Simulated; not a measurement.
## Molecular dynamics of ZnO (part 2 of 2)

ZnO (F-43m, 16 atoms in the cell); DFT PBE, scalar-relativistic, plane waves, PAW; cutoff 420 eV, 2×2×2 k-mesh, Fermi–Dirac smearing of 0.1034 eV. The structure derives from an entry of the Crystallography Open Database. The run did not end well. It belongs to a series of runs on one base structure; here: dynamics (NVT, Langevin thermostat) at 1200 K, volume × 1.04.

Geometry of the input (Å; fractional positions):
```
0.0000  4.6899  -4.6899
4.6899  4.6899  0.0000
4.6899  0.0000  -4.6899
Zn 0.5000  -0.0000  0.5000
Zn 0.5000  0.5000  0.5000
Zn 0.0000  -0.0000  0.5000
Zn 0.0000  0.5000  0.5000
Zn 0.5000  -0.0000  0.0000
Zn 0.5000  0.5000  0.0000
Zn 0.0000  0.0000  0.0000
Zn 0.0000  0.5000  -0.0000
O  0.1250  0.1250  0.1250
O  0.1250  0.6250  0.1250
O  0.6250  0.1250  0.1250
O  0.6250  0.6250  0.1250
O  0.1250  0.1250  0.6250
O  0.1250  0.6250  0.6250
O  0.6250  0.1250  0.6250
O  0.6250  0.6250  0.6250
```

What the program printed, continued:
```
md step    52: t =   208.00 fs  T =  1013.6 K  F+E_penalty+E_count = -31092.23745584 eV  E_kin = 2.096343 eV  P_inst = -3.8371 GPa  (9 SCF iters)
SCF 54 converged in 9 iterations: F = -31092.346725 eV  dr2 = 2.45e-8
md step    53: t =   212.00 fs  T =  1401.6 K  F+E_penalty+E_count = -31092.34672479 eV  E_kin = 2.898666 eV  P_inst = -3.2354 GPa  (9 SCF iters)
SCF 55 converged in 8 iterations: F = -31092.340159 eV  dr2 = 7.41e-8
md step    54: t =   216.00 fs  T =  1522.4 K  F+E_penalty+E_count = -31092.34015890 eV  E_kin = 3.148526 eV  P_inst = -2.7733 GPa  (8 SCF iters)
SCF 56 converged in 9 iterations: F = -31092.295777 eV  dr2 = 4.24e-8
md step    55: t =   220.00 fs  T =  1455.4 K  F+E_penalty+E_count = -31092.29577716 eV  E_kin = 3.009976 eV  P_inst = -2.3814 GPa  (9 SCF iters)
SCF 57 converged in 8 iterations: F = -31092.251378 eV  dr2 = 7.12e-8
md step    56: t =   224.00 fs  T =  1125.1 K  F+E_penalty+E_count = -31092.25137840 eV  E_kin = 2.326984 eV  P_inst = -2.2330 GPa  (8 SCF iters)
SCF 58 converged in 9 iterations: F = -31092.309148 eV  dr2 = 1.23e-8
md step    57: t =   228.00 fs  T =  1347.3 K  F+E_penalty+E_count = -31092.30914814 eV  E_kin = 2.786345 eV  P_inst = -1.7069 GPa  (9 SCF iters)
SCF 59 converged in 9 iterations: F = -31092.531855 eV  dr2 = 2.58e-8
md step    58: t =   232.00 fs  T =  1513.6 K  F+E_penalty+E_count = -31092.53185550 eV  E_kin = 3.130415 eV  P_inst = -1.5982 GPa  (9 SCF iters)
SCF 60 converged in 9 iterations: F = -31092.849547 eV  dr2 = 5.91e-8
md step    59: t =   236.00 fs  T =  1605.1 K  F+E_penalty+E_count = -31092.84954746 eV  E_kin = 3.319529 eV  P_inst = -1.8800 GPa  (9 SCF iters)
SCF 61 converged in 9 iterations: F = -31092.970361 eV  dr2 = 5.69e-8
md step    60: t =   240.00 fs  T =  1503.5 K  F+E_penalty+E_count = -31092.97036069 eV  E_kin = 3.109499 eV  P_inst = -2.1438 GPa  (9 SCF iters)
SCF 62 converged in 9 iterations: F = -31092.975212 eV  dr2 = 3.47e-8
md step    61: t =   244.00 fs  T =  1340.5 K  F+E_penalty+E_count = -31092.97521241 eV  E_kin = 2.772433 eV  P_inst = -2.3308 GPa  (9 SCF iters)
SCF 63 converged in 9 iterations: F = -31092.967241 eV  dr2 = 2.23e-8
md step    62: t =   248.00 fs  T =  1074.9 K  F+E_penalty+E_count = -31092.96724092 eV  E_kin = 2.223088 eV  P_inst = -2.6461 GPa  (9 SCF iters)
SCF 64 converged in 9 iterations: F = -31092.969982 eV  dr2 = 2.39e-8
md step    63: t =   252.00 fs  T =  1190.2 K  F+E_penalty+E_count = -31092.96998215 eV  E_kin = 2.461459 eV  P_inst = -2.5392 GPa  (9 SCF iters)
SCF 65 converged in 8 iterations: F = -31092.867418 eV  dr2 = 8.98e-8
md step    64: t =   256.00 fs  T =   941.2 K  F+E_penalty+E_count = -31092.86741849 eV  E_kin = 1.946484 eV  P_inst = -2.4908 GPa  (8 SCF iters)
SCF 66 converged in 9 iterations: F = -31092.674372 eV  dr2 = 1.87e-8
md step    65: t =   260.00 fs  T =   857.5 K  F+E_penalty+E_count = -31092.67437222 eV  E_kin = 1.773345 eV  P_inst = -2.1303 GPa  (9 SCF iters)
SCF 67 converged in 9 iterations: F = -31092.518658 eV  dr2 = 3.80e-8
md step    66: t =   264.00 fs  T =  1193.2 K  F+E_penalty+E_count = -31092.51865755 eV  E_kin = 2.467718 eV  P_inst = -1.6036 GPa  (9 SCF iters)
SCF 68 converged in 9 iterations: F = -31092.435767 eV  dr2 = 3.05e-8
md step    67: t =   268.00 fs  T =  1293.8 K  F+E_penalty+E_count = -31092.43576746 eV  E_kin = 2.675823 eV  P_inst = -1.6316 GPa  (9 SCF iters)
SCF iter   1: F=—  HF=-31092.511106 eV  |F-HF|=—  |Δ(HF+E_count)|=         —  Δρ=3.01e-3  dr2=6.99e-3  ethr=4.67e-5  ⟨swp⟩=4.0  Hψ=1097  notcnv=0  defer=10
automatic band count: iteration 1 solves 83 bands in place of 88: the levels show a gap, and the empty bands left out lie too high to hold charge; the band table lists the bands solved (type scf.n_extra_bands for more)
preconditioner: auto → Resta (q_TF=auto, 2.570 Å⁻¹)  ε∞=9.0  [insulator: Δε(μ)=1.634 eV  Ē_g=10.957 eV  σ=0.103 eV  W_gap=1.00  n_scr=58 (ndim 8)  ℏωp=31.0 eV  f_vac=0.028  D(μ)=0.00/eV (n_scr^D=0)  ε∞_Penn≈9.0]
SCF iter   2: F=—  HF=-31092.509730 eV  |F-HF|=—  |Δ(HF+E_count)|=   1.38e-3  Δρ=1.46e-3  dr2=1.66e-3  ethr=4.86e-6  ⟨swp⟩=2.0  Hψ=672  notcnv=0  defer=10
SCF iter   3: F=—  HF=-31092.509614 eV  |F-HF|=—  |Δ(HF+E_count)|=   1.16e-4  Δρ=4.70e-4  dr2=3.67e-4  ethr=1.15e-6  ⟨swp⟩=2.0  Hψ=599  notcnv=0  defer=10
SCF iter   4: F=—  HF=-31092.509559 eV  |F-HF|=—  |Δ(HF+E_count)|=   5.49e-5  Δρ=1.43e-4  dr2=5.31e-5  ethr=2.55e-7  ⟨swp⟩=2.0  Hψ=599  notcnv=0  defer=10
SCF iter   5: F=—  HF=-31092.509463 eV  |F-HF|=—  |Δ(HF+E_count)|=   9.57e-5  Δρ=7.61e-5  dr2=1.22e-5  ethr=3.69e-8  ⟨swp⟩=2.0  Hψ=567  notcnv=0  defer=10
SCF iter   6: F=—  HF=-31092.509460 eV  |F-HF|=—  |Δ(HF+E_count)|=   2.87e-6  Δρ=3.67e-5  dr2=2.86e-6  ethr=8.47e-9  ⟨swp⟩=2.0  Hψ=599  notcnv=0  defer=10
SCF iter   7: F=—  HF=-31092.509460 eV  |F-HF|=—  |Δ(HF+E_count)|=   1.09e-7  Δρ=1.36e-5  dr2=5.86e-7  ethr=1.99e-9  ⟨swp⟩=2.0  Hψ=599  notcnv=0  defer=10
SCF iter   8: F=-31092.509460 eV  HF=-31092.509460 eV  |F-HF|=2.21e-8  |Δ(HF+E_count)|=   8.10e-8  Δρ=5.97e-6  dr2=9.42e-8  ethr=6.94e-11  ⟨swp⟩=2.5  Hψ=1245  notcnv=0
SCF 69 converged in 8 iterations: F = -31092.509460 eV  dr2 = 9.42e-8
md step    68: t =   272.00 fs  T =  1262.4 K  F+E_penalty+E_count = -31092.50946014 eV  E_kin = 2.610756 eV  P_inst = -2.1147 GPa  (8 SCF iters)
SCF iter   1: F=—  HF=-31092.584237 eV  |F-HF|=—  |Δ(HF+E_count)|=         —  Δρ=2.42e-3  dr2=4.54e-3  ethr=4.86e-5  ⟨swp⟩=5.8  Hψ=1336  notcnv=0  defer=16
automatic band count: iteration 1 solves 83 bands in place of 88: the levels show a gap, and the empty bands left out lie too high to hold charge; the band table lists the bands solved (type scf.n_extra_bands for more)
preconditioner: auto → Resta (q_TF=auto, 2.570 Å⁻¹)  ε∞=9.0  [insulator: Δε(μ)=1.631 eV  Ē_g=10.956 eV  σ=0.103 eV  W_gap=1.00  n_scr=58 (ndim 8)  ℏωp=31.0 eV  f_vac=0.028  D(μ)=0.01/eV (n_scr^D=0)  ε∞_Penn≈9.0]
SCF iter   2: F=—  HF=-31092.583181 eV  |F-HF|=—  |Δ(HF+E_count)|=   1.06e-3  Δρ=9.86e-4  dr2=7.45e-4  ethr=3.15e-6  ⟨swp⟩=3.0  Hψ=674  notcnv=0  defer=16
SCF iter   3: F=—  HF=-31092.583087 eV  |F-HF|=—  |Δ(HF+E_count)|=   9.42e-5  Δρ=4.07e-4  dr2=1.74e-4  ethr=5.17e-7  ⟨swp⟩=2.0  Hψ=570  notcnv=0  defer=16
SCF iter   4: F=—  HF=-31092.583079 eV  |F-HF|=—  |Δ(HF+E_count)|=   7.63e-6  Δρ=8.56e-5  dr2=1.57e-5  ethr=1.21e-7  ⟨swp⟩=2.0  Hψ=571  notcnv=0  defer=16
SCF iter   5: F=—  HF=-31092.582967 eV  |F-HF|=—  |Δ(HF+E_count)|=   1.12e-4  Δρ=5.99e-5  dr2=7.17e-6  ethr=1.09e-8  ⟨swp⟩=2.0  Hψ=595  notcnv=0  defer=16
SCF iter   6: F=—  HF=-31092.582966 eV  |F-HF|=—  |Δ(HF+E_count)|=   1.42e-6  Δρ=1.64e-5  dr2=8.28e-7  ethr=4.98e-9  ⟨swp⟩=2.0  Hψ=581  notcnv=0  defer=16
SCF iter   7: F=—  HF=-31092.582966 eV  |F-HF|=—  |Δ(HF+E_count)|=   1.39e-7  Δρ=1.26e-5  dr2=3.49e-7  ethr=5.75e-10  ⟨swp⟩=2.0  Hψ=599  notcnv=0  defer=16
```

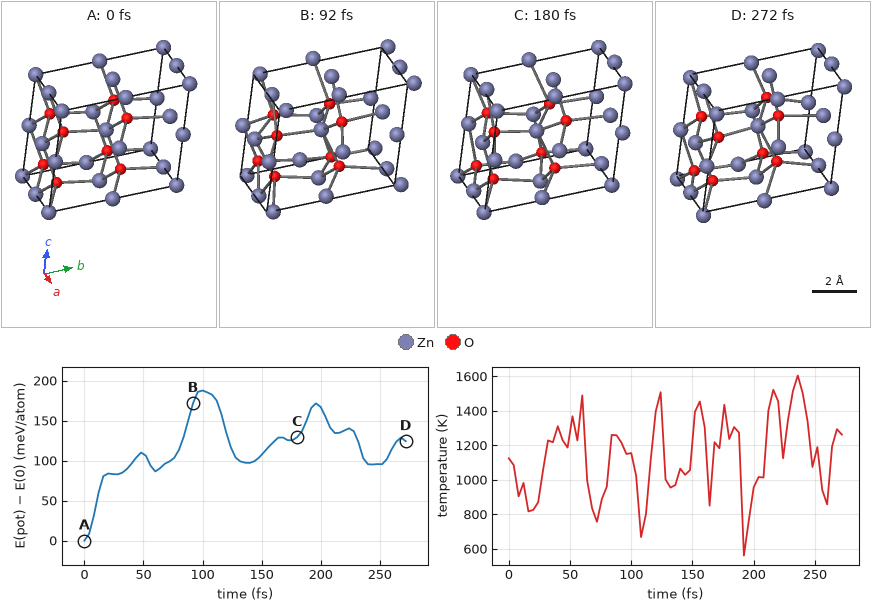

Figure 1. Frames of the molecular dynamics (ball-and-stick, reduced simulation cell, seen slightly off an axis) above the curves, on which the letters mark them. The trajectory kept here has 69 frames over 272 fs. The temperature starts at 1125 K, ranges from 561 to 1605 K and averages 1192 K over the second half. The potential energy ends 124.3 meV/atom above its first value. With the common drift removed, the root-mean-square displacement is 0.25 Å, and O9 has moved furthest (0.42 Å).

```
Step cancelled. What follows is not a result of the run: it is the report of the last solve that finished, which converged after 8 SCF iterations.
Free energy (F): -31092.509460 eV
Harris-Foulkes:  -31092.509460 eV  (|F-HF|=2.21e-8)
Internal energy: -31092.508964 eV  (E = F + TS)
E sigma→0 (E₀):  -31092.509212 eV
Entropy (-TS):   -0.000497 eV (-0.031 meV/atom)
Fermi energy:    6.862349 eV
--- Per-component energies (eV) ---
  E_band       = 120.062610
  E_kinetic    = 2431.042808
  E_local      = -16509.573375  (includes V_loc(G=0)·N_el)
  E_nonlocal   = 5336.867233
  E_hartree    = 6763.876789
  E_xc         = -1674.005204
  E_vxc        = -1151.363737  (∫ρ·V_xc dr)
  E_paw        = -15919.135315  (= ΣΔE_a)
  E_vpaw       = -3514.676188  (= ΣTr[D̂ρ^β])
  E_aug_tail   = 0.016305  (compensation charges beyond the density's cutoff)
  E_ewald      = -11521.598204
  E_smearing   = -0.000497  (= −TS)
  E_closure    = -0.000000  (closes the sum)
  Σ components = -31092.509460   (vs F -31092.509460, Δ=0.00e0)
--- Forces (eV/Å), atoms counted from 1 ---
  atom   1  Zn    -0.09646682     0.51722156    -0.34156604
  atom   2  Zn    -0.23857611     0.66886155    -0.38956842
  atom   3  Zn     0.14502487     0.36636168     0.18836811
  atom   4  Zn    -1.24010774     0.02943905    -0.21934655
  atom   5  Zn    -0.69601994     0.29108583    -0.01621288
  atom   6  Zn    -0.21201315    -0.50151294     0.34854102
  atom   7  Zn    -0.32901835    -1.17956867     0.77365784
  atom   8  Zn     1.52716745    -1.20995959    -0.99474276
  atom   9  O      1.99262189     0.81964338    -1.12236653
  atom  10  O      0.72101270    -0.82878758    -0.79473863
  atom  11  O     -0.14143577     0.43243579    -0.98016691
  atom  12  O     -1.11465933     0.58558301     0.10798611
  atom  13  O      0.29489127     0.88784273     0.17650943
  atom  14  O     -1.38816060     0.60411409     1.92989042
  atom  15  O      0.22599942    -1.95913045     0.49127300
  atom  16  O      0.54966017     0.47632662     0.84252304
  max |Σ_I F_I| component: 8.00e-5 eV/Å
--- Stress (GPa, compression-positive) ---
       -4.432246      -0.440512      -0.167229
       -0.440513      -2.699321      -0.233255
       -0.167228      -0.233255      -3.267438
  P = ⅓ Tr σ = -3.4663 GPa (-34.663 kbar)
End of that report.
Error: SIGTERM received: cancelled by the caller after 7 completed SCF iterations
```

Trajectory as extended XYZ (Å, eV, eV/Å), 6 of the 69 frames kept, from step=0 to step=68:
```
16
Lattice="0.0000 4.6899 -4.6899 4.6899 4.6899 0.0000 4.6899 0.0000 -4.6899" Properties=species:S:1:pos:R:3:forces:R:3 step=0 time_fs=0.0 energy=-31094.49773 temperature=1125.0 pressure_GPa=-4.18
Zn    2.3450    2.3450   -4.6899    0.0065   0.0065  -0.0065
Zn    4.6899    4.6899   -4.6899    0.0065   0.0065  -0.0065
Zn    2.3450    0.0000   -2.3450    0.0065   0.0065  -0.0065
Zn    4.6899    2.3450   -2.3450    0.0065   0.0065  -0.0065
Zn    0.0000    2.3450   -2.3450    0.0065   0.0065  -0.0065
Zn    2.3450    4.6899   -2.3450    0.0065   0.0065  -0.0065
Zn    0.0000    0.0000    0.0000    0.0065   0.0065  -0.0065
Zn    2.3450    2.3450    0.0000    0.0065   0.0065  -0.0065
O     1.1725    1.1725   -1.1725   -0.0065  -0.0065   0.0065
O     3.5174    3.5174   -1.1725   -0.0065  -0.0065   0.0065
O     1.1725    3.5174   -3.5174   -0.0065  -0.0065   0.0065
O     3.5174    5.8624   -3.5174   -0.0065  -0.0065   0.0065
O     3.5174    1.1725   -3.5174   -0.0065  -0.0065   0.0065
O     5.8624    3.5174   -3.5174   -0.0065  -0.0065   0.0065
O     3.5174    3.5174   -5.8624   -0.0065  -0.0065   0.0065
O     5.8624    5.8624   -5.8624   -0.0065  -0.0065   0.0065
16
Lattice="0.0000 4.6899 -4.6899 4.6899 4.6899 0.0000 4.6899 0.0000 -4.6899" Properties=species:S:1:pos:R:3:forces:R:3 step=14 time_fs=56.0 energy=-31092.99902 temperature=1228.5 pressure_GPa=-0.81
Zn    2.3377    2.0229   -4.9098    0.7168   1.8000   0.6970
Zn    4.4906    4.5741   -4.7434    0.4748   0.0064  -0.5758
Zn    2.2066    0.0392   -2.7308    0.1061  -0.6208   1.5273
Zn    4.5992    2.4640   -2.3223    1.1499  -1.2024  -0.8315
Zn    0.0262    2.4400   -2.3746    0.1685  -0.5450  -0.2626
Zn    2.3656    4.6858   -2.5352    0.0909  -0.7509   0.5912
Zn    0.1078   -0.0093    0.0416   -0.4443   0.1072  -0.5662
Zn    2.2821    2.1406   -0.0987    0.9145   1.7188   0.5809
O     1.2978    1.1064   -1.2360   -1.6339  -0.5049  -1.1213
O     3.6486    3.6114   -1.2614   -1.1521   0.6165   1.0924
O     1.2124    3.4711   -3.6041    0.0788  -0.4407  -0.0173
O     3.4796    5.8519   -3.5977    1.0765   0.2211  -0.1736
O     3.4311    1.2483   -3.4736    1.3565   0.0616  -0.9141
O     5.8564    3.4639   -3.6881   -0.6651  -0.3322  -0.1994
O     3.4537    3.4589   -6.0258   -0.2111   0.0881   0.4321
O     5.9612    5.7586   -6.0410   -2.0270  -0.2228  -0.2592
16
Lattice="0.0000 4.6899 -4.6899 4.6899 4.6899 0.0000 4.6899 0.0000 -4.6899" Properties=species:S:1:pos:R:3:forces:R:3 step=27 time_fs=108.0 energy=-31091.57862 temperature=668.2 pressure_GPa=-4.33
Zn    2.2662    1.9483   -4.8668   -0.2918   1.2195  -0.4448
Zn    4.6501    4.5717   -5.0593   -1.8747   1.6736  -1.2935
Zn    2.1618   -0.0609   -2.8435    0.6803   0.2782   0.9520
Zn    4.6262    2.6232   -2.4077   -0.7063  -0.0049   0.3145
Zn   -0.1083    2.3594   -2.1737   -0.1982  -0.0322  -2.0191
Zn    2.4256    4.5778   -2.4614   -0.0388  -0.0253  -0.2100
Zn    0.1039    0.0344    0.1285   -0.0411  -0.8871   0.0252
Zn    2.2059    1.9647   -0.1591   -0.0601   1.2649  -0.6595
O     0.9512    1.0104   -1.4476    1.1713   0.0175   0.8142
O     3.4379    3.6079   -0.8410   -0.5233  -0.3978  -2.0141
O     1.3472    3.3377   -3.7517   -0.5258   0.6460   1.0865
O     3.4228    5.9141   -3.6837    0.7199  -1.4221   0.6520
O     3.5675    1.2531   -3.5112   -0.6491  -0.3044  -0.7492
O     5.5879    3.6069   -3.8608    0.7891  -1.6114   1.0047
O     3.1522    3.4102   -6.2788    0.5495   0.5646   1.0805
O     5.6484    5.8787   -6.3073    0.9990  -0.9790   1.4605
16
Lattice="0.0000 4.6899 -4.6899 4.6899 4.6899 0.0000 4.6899 0.0000 -4.6899" Properties=species:S:1:pos:R:3:forces:R:3 step=41 time_fs=164.0 energy=-31092.43810 temperature=850.5 pressure_GPa=-2.10
Zn    2.3614    2.1899   -4.9355   -0.2185   0.6784   0.2821
Zn    4.4595    4.6153   -5.3507    0.8360   0.5691   3.2350
Zn    2.4395   -0.0435   -2.8252   -2.8028  -1.7994   0.7975
Zn    4.5479    2.4748   -2.5610    1.4862  -0.2371  -1.1250
Zn   -0.0463    2.2432   -2.5786    0.6797  -1.0953  -0.7204
Zn    2.3488    4.6358   -2.3128    0.1371  -0.0926  -1.1501
Zn   -0.0915   -0.2911   -0.1070    0.5346   0.4846  -0.4177
Zn    2.1441    1.9306   -0.3670    0.2119   0.6878   1.3230
O     1.0199    0.8410   -1.5040    0.2801  -0.0005   0.1653
O     3.4460    3.2475   -1.2666   -0.8477   0.6782   0.3813
O     1.1756    3.3781   -3.7196    0.6023   0.0575   0.3721
O     3.5733    5.6666   -3.6335   -1.2704  -0.3619  -0.8279
O     3.5489    1.1028   -3.6704    0.8884   0.9531  -1.5378
O     5.7247    3.3586   -3.9333    0.4755  -0.2073   0.3453
O     3.5137    3.4321   -6.2990   -2.0301  -1.2216   0.0481
O     5.7826    5.7607   -5.9355    1.0375   0.9070  -1.1710
16
Lattice="0.0000 4.6899 -4.6899 4.6899 4.6899 0.0000 4.6899 0.0000 -4.6899" Properties=species:S:1:pos:R:3:forces:R:3 step=54 time_fs=216.0 energy=-31092.34016 temperature=1522.4 pressure_GPa=-2.77
Zn    2.4763    2.1885   -4.8783   -0.9369  -0.7431  -0.2231
Zn    4.4915    4.3412   -5.1308   -0.4144   1.0655  -0.4128
Zn    2.2552   -0.0945   -2.6358    0.5042  -0.4234  -0.4960
Zn    4.6654    2.3413   -2.5663    0.6888  -0.5761   0.3319
Zn    0.1195    2.1848   -2.6273   -0.4911  -0.7145  -0.3767
Zn    2.4856    4.5286   -2.4904   -1.3200   1.0661  -0.6280
Zn   -0.1065   -0.3533   -0.1547    1.1289   0.8914   0.6238
Zn    2.1617    2.0331   -0.2833    0.4297   0.8666   0.7727
O     1.1118    0.8539   -1.3885   -0.6919   0.5520  -0.4292
O     3.3843    3.4362   -1.2410    0.0590  -1.8275  -0.8859
O     1.2216    3.3481   -3.7567    0.3251  -0.5183   0.2063
O     3.3598    5.5514   -3.9455    0.3440   0.0736   0.3732
O     3.6747    1.0089   -3.7135   -0.8296   0.5142   0.2665
O     5.7489    3.6570   -3.9091    0.2106  -2.4144   1.0279
O     3.2112    2.9693   -6.5122    0.8152   1.2296   0.9454
O     5.7724    5.5818   -5.9857    0.1783   0.9583  -1.0959
16
Lattice="0.0000 4.6899 -4.6899 4.6899 4.6899 0.0000 4.6899 0.0000 -4.6899" Properties=species:S:1:pos:R:3:forces:R:3 step=68 time_fs=272.0 energy=-31092.50946 temperature=1262.4 pressure_GPa=-2.11
Zn    2.2767    2.0358   -4.8805   -0.0965   0.5172  -0.3416
Zn    4.7234    4.3278   -5.0797   -0.2386   0.6689  -0.3896
Zn    2.0304   -0.2163   -2.5560    0.1450   0.3664   0.1884
Zn    4.7895    2.2374   -2.4448   -1.2401   0.0294  -0.2193
Zn    0.0110    2.0897   -2.5404   -0.6960   0.2911  -0.0162
Zn    2.4964    4.5440   -2.7264   -0.2120  -0.5015   0.3485
Zn   -0.1935   -0.2314    0.0035   -0.3290  -1.1796   0.7737
Zn    2.1413    2.0997   -0.2869    1.5272  -1.2100  -0.9947
O     0.7428    0.8674   -1.1716    1.9926   0.8196  -1.1224
O     3.3785    3.3450   -1.2666    0.7210  -0.8288  -0.7947
O     1.2059    3.2161   -3.5614   -0.1414   0.4324  -0.9802
O     3.7938    5.5305   -3.8096   -1.1147   0.5856   0.1080
O     3.2556    0.8632   -3.6554    0.2949   0.8878   0.1765
O     5.8696    3.2358   -3.9148   -1.3882   0.6041   1.9299
O     3.3005    3.5317   -6.1485    0.2260  -1.9591   0.4913
O     5.8328    5.5551   -6.3078    0.5497   0.4763   0.8425
```

What the run reported:

```json
{"quantity": "outcome", "value": "stopped at the time limit"}
{"quantity": "mean temperature over the second half", "value": "1192 K"}
{"quantity": "trajectory", "value": "68 steps, 272 fs"}
{"quantity": "ensemble", "value": "nvt_langevin"}
{"quantity": "temperature in the input", "value": "1200.0 K"}
{"quantity": "time step", "value": "4.0 fs"}
{"quantity": "space group of the start (tolerance 0.01 Å)", "value": "F-43m (216)"}
{"quantity": "hardware", "value": "4 threads of an Arm (aarch64) CPU, shared host"}
{"quantity": "wall time", "value": "3.5 min (CPU time 14 min)"}
{"quantity": "peak memory", "value": "0.65 GiB"}
```

The run was cut off by its time limit, so the output is incomplete. The k-point mesh is coarse (a preliminary or cheap run), so energies and forces are approximate. The program warns: the SCF threshold is looser than advised for the printed stress.
